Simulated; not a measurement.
# HgS: 6 runs along one coordinate

System: HgS (2 atoms in the cell).
Method: Kohn-Sham DFT of a periodic cell, PBE0, built-in PAW, no spin polarisation.

The 6 runs differ only in the geometry, by an even scaling of the cell at fixed fractional positions. The structure derives from an entry of the Crystallography Open Database.

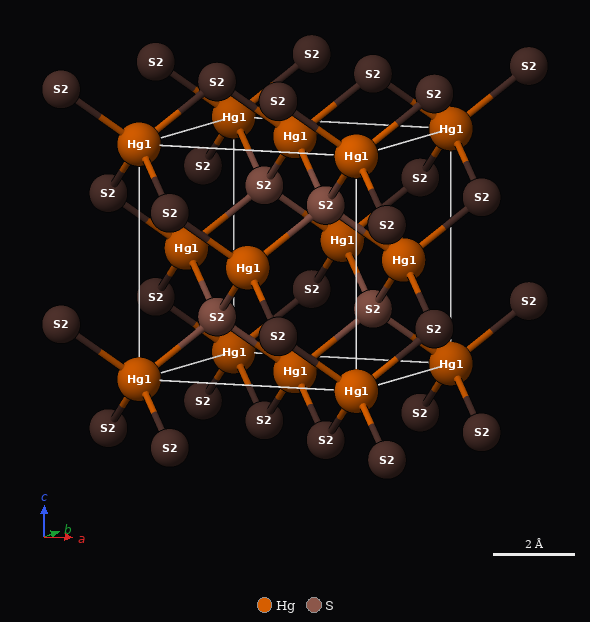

Figure 1. The structure of run 4 (ball-and-stick view of the cell 4 times as large as that of the calculation, set on its symmetry axes, seen slightly off an axis; neighbours outside the cell are drawn fainter; atoms are numbered from 1 in the order of the input). An atom can appear more than once, as a periodic image.

## Input of run 4
```yaml
crystal:
  lattice:
    - [0.0, 2.9452270548, 2.9452270548]
    - [2.9452270548, 0.0, 2.9452270548]
    - [2.9452270548, 2.9452270548, 0.0]
  atoms:
    - { symbol: Hg, position: [0.0, 0.0, 0.0] }
    - { symbol: S, position: [0.75, 0.75, 0.75] }
hamiltonian:
  xc: pbe0
  pseudopotentials: { kind: paw }
kpoints:
  mp_grid: { grid: [6, 6, 6] }
scf:
  occupations: { method: fermi_dirac, width: 0.05 }
output:
  forces: true
  stress: true
  eigenvalues: true
```

Run 2 differs from it as follows:
```diff
-    - [0.0, 2.9452270548, 2.9452270548]
-    - [2.9452270548, 0.0, 2.9452270548]
-    - [2.9452270548, 2.9452270548, 0.0]
+    - [0.0, 2.8863066391, 2.8863066391]
+    - [2.8863066391, 0.0, 2.8863066391]
+    - [2.8863066391, 2.8863066391, 0.0]
```

## Results, with one run withheld

```csv
run,volume per atom (Å³),"free energy per atom, from the lowest run given (meV)",pressure (GPa),gap on the mesh (eV)
1,23.544,49.32,7.29,1.13
2,24.045,?,?,?
3,24.546,15.20,3.75,1.06
4,25.548,0.95,0.91,0.99
5,26.049,0.00,−0.29,0.96
6,26.550,2.58,−1.36,0.92
```

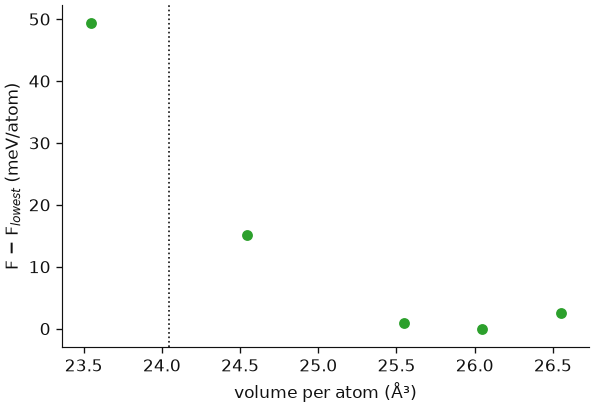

Figure 2. Free energy per atom of the runs given; the dotted line marks run 2.

Fit the runs given and predict run 2.

A cubic polynomial in V^(−2/3) (the Birch–Murnaghan form), fitted to the 5 runs given, misses them by under 0.01 meV per atom. With x = V^(−2/3) − 0.11632 Å⁻², it reads F = 3.8392 + 3669.3 x + 8.5826e+05 x² + 2.8587e+06 x³ (meV per atom). At run 2 it gives 29.49 meV per atom, and the run itself gives 29.50. The slope of the fit gives a pressure −dF/dV of 5.42 GPa there, and the run prints 5.42 GPa. The fit has its minimum at 25.926 Å³ per atom, where V d²F/dV² gives 60.1 GPa: the bulk modulus at this level, since symmetry fixes the shape and the positions. The gap on the mesh goes, without turning, from 1.13 eV in run 1 to 0.92 eV in run 6; run 2 has 1.10 eV. These are gaps of this functional on this mesh, which can miss the band edges; they aren't the measured gap.

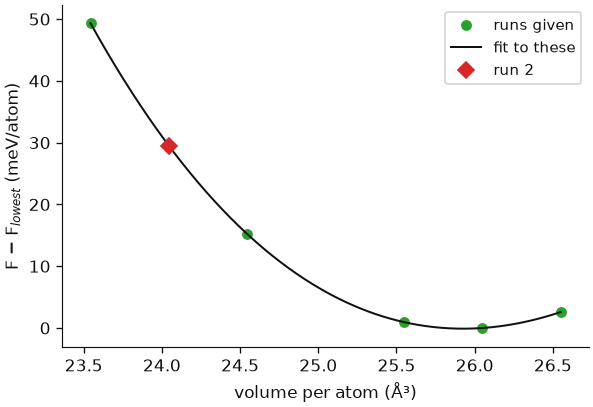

Figure 3. The fit and the withheld run.

## Output, shortened to warnings, some set-up lines, iterations and results (run 2)
```
Warning: output.stress: scf.convergence.dr2_threshold = 1e-7 eV (the SCF's general default) is looser than the 2e-10 eV advised for a printed stress (1e-10 eV for each atom of the cell: 2). What an SCF threshold leaves in a stress goes as its square root, and in the free energy as the threshold itself, and one threshold admits the most on a small cell: of the crystals measured, under no hybrid …
Warning: output.stress: scf.exx.energy_threshold = 1e-6 eV is looser than the 2e-8 eV advised for a stress under a hybrid functional (1e-8 eV for each atom of the cell: 2). Every SCF of the exchange loop can meet its threshold on dr2 while the loop round them stops early: no threshold on dr2 bounds what that leaves in the stress. Set scf.exx.energy_threshold to 2e-8 eV or tighter. The threshold …
Basis set: ecut = 420 eV, 941 PW (Γ), exchange–correlation on 60×60×60 points (8 copies of the dense FFT grid, shifted against one another)
Symmetry: 24 space group operations
k-points: 16 of 216 (time reversal used)
Initial density: superposition of atomic densities (neutral atoms: chi_scale 0, normalization atom), corrected by the library's trained network
[...]
SCF iter   1: F=—  HF=-14715.686205 eV  |F-HF|=—  |Δ(HF+E_count)|=         —  Δρ=2.48e-3  dr2=2.24e-3  ethr=1.77e-3  ⟨swp⟩=8.6  Hψ=1246  notcnv=0
SCF iter   2: F=—  HF=-14715.685687 eV  |F-HF|=—  |Δ(HF+E_count)|=   5.18e-4  Δρ=4.92e-4  dr2=1.01e-4  ethr=3.92e-7  ⟨swp⟩=2.0  Hψ=1263  notcnv=0
SCF iter   3: F=—  HF=-14715.685707 eV  |F-HF|=—  |Δ(HF+E_count)|=   1.99e-5  Δρ=2.70e-4  dr2=1.45e-5  ethr=3.89e-7  ⟨swp⟩=3.0  Hψ=609  notcnv=0
SCF iter   4: F=—  HF=-14715.685727 eV  |F-HF|=—  |Δ(HF+E_count)|=   1.97e-5  Δρ=1.02e-4  dr2=2.14e-6  ethr=5.58e-8  ⟨swp⟩=3.0  Hψ=548  notcnv=0
SCF iter   5: F=—  HF=-14715.685733 eV  |F-HF|=—  |Δ(HF+E_count)|=   6.64e-6  Δρ=1.35e-5  dr2=4.15e-8  ethr=8.22e-9  ⟨swp⟩=3.0  Hψ=575  notcnv=0
[... 17 lines ...]
SCF iter   4: F=—  HF=-14716.906029 eV  |F-HF|=—  |Δ(HF+E_count)|=   1.00e-6  Δρ=1.03e-5  dr2=8.43e-8  ethr=2.12e-10  ⟨swp⟩=4.0  Hψ=734  notcnv=0
SCF iter   5: F=—  HF=-14716.906029 eV  |F-HF|=—  |Δ(HF+E_count)|=   2.45e-9  Δρ=1.22e-6  dr2=6.26e-8  ethr=8.20e-11  ⟨swp⟩=2.9  Hψ=530  notcnv=0
SCF iter   6: F=—  HF=-14716.906029 eV  |F-HF|=—  |Δ(HF+E_count)|=   4.08e-7  Δρ=6.28e-6  dr2=3.40e-8  ethr=1.43e-12 (applied; sched 1.00e-12)  ⟨swp⟩=5.0  Hψ=893  notcnv=0
SCF iter   7: F=-14716.906029 eV  HF=-14716.906029 eV  |F-HF|=3.64e-11  |Δ(HF+E_count)|=   1.19e-8  Δρ=4.62e-7  dr2=1.35e-9  ethr=1.28e-12 (applied; sched 1.00e-12)  …
SCF 4 converged in 7 iterations: F = -14716.906029 eV  dr2 = 1.35e-9
  Residual-converged pass: ⟨swp⟩=2.0  Hψ=311  notcnv=0  max |occ|·‖R‖ = 2.3e-6 eV (tolerance 2.4e-6 eV)  dr2=1.35e-9  dr2_onsite=5.34e-12  max |Δocc| = 4.8e-30
hybrid outer 3: dexx = +7.686e-7 eV, tail = 3.84e-9 eV, Δε = 5.20e-3 eV (about 1.01e-4 eV left of the loop's levels)
hybrid SCF converged: 3 outer / 16 inner (+7 warm-up), last move |dexx| = 7.69e-7 eV, tail = 3.84e-9 eV
Stability not checked: this state was not tested for a lower state beside it, because the functional holds exact exchange (a hybrid, or Hartree-Fock), whose exchange loop this test does not read (fock_operator; see scf.lower_state_search)
Free energy (F): -14716.906029 eV
Frozen-core exchange: fock
Harris-Foulkes:  -14716.906029 eV  (|F-HF|=3.64e-11)
Internal energy: -14716.906029 eV  (E = F + TS)
E sigma→0 (E₀):  -14716.906029 eV
Entropy (-TS):   -0.000000 eV (-0.000 meV/atom)
Fermi energy:    8.690896 eV
--- Per-component energies (eV) ---
  E_band       = -548.040075
  E_kinetic    = 710.704934
  E_local      = -3371.168304  (includes V_loc(G=0)·N_el)
  E_nonlocal   = 103.783819
  E_hartree    = 1437.730029
  E_xc         = -244.421858
  E_vxc        = -269.481778  (∫ρ·V_xc dr)
  E_exx        = -100.003266  (= α·E_x^exact, valence–valence)
  E_paw        = -10518.319459  (= ΣΔE_a)
  E_vpaw       = -397.333054  (= ΣTr[D̂ρ^β])
  E_aug_tail   = 0.000951  (compensation charges beyond the density's cutoff)
  E_ewald      = -2733.277834
  E_core_change = -1.935040  (= ΣΔE_core)
  E_smearing   = -0.000000  (= −TS)
  E_closure    = -0.000000  (closes the sum)
  Σ components = -14716.906029   (vs F -14716.906029, Δ=0.00e0)
--- Forces (eV/Å), atoms counted from 1 ---
  atom   1  Hg    -0.00000000    -0.00000000    -0.00000000
  atom   2  S      0.00000000     0.00000000     0.00000000
  max |Σ_I F_I| component: 1.67e-16 eV/Å
--- Stress (GPa, compression-positive) ---
        5.418554      -0.000000       0.000000
        0.000000       5.418554       0.000000
       -0.000000       0.000000       5.418554
  P = ⅓ Tr σ = 5.4186 GPa (54.186 kbar)
```

The program warns: the exchange loop's threshold is looser than advised for the stress; the SCF threshold is looser than advised for the printed stress. Spin–orbit coupling is left out, which matters for Hg.

Cost: 6 timed runs behind this (PBE0 single point; inputs of 2 atoms) needed 11 to 14 s of wall time each (median 13 s), on one NVIDIA H100 GPU, with 2 threads of AMD EPYC 7R13 (Zen 3). The hosts were shared, and the program was a development build.
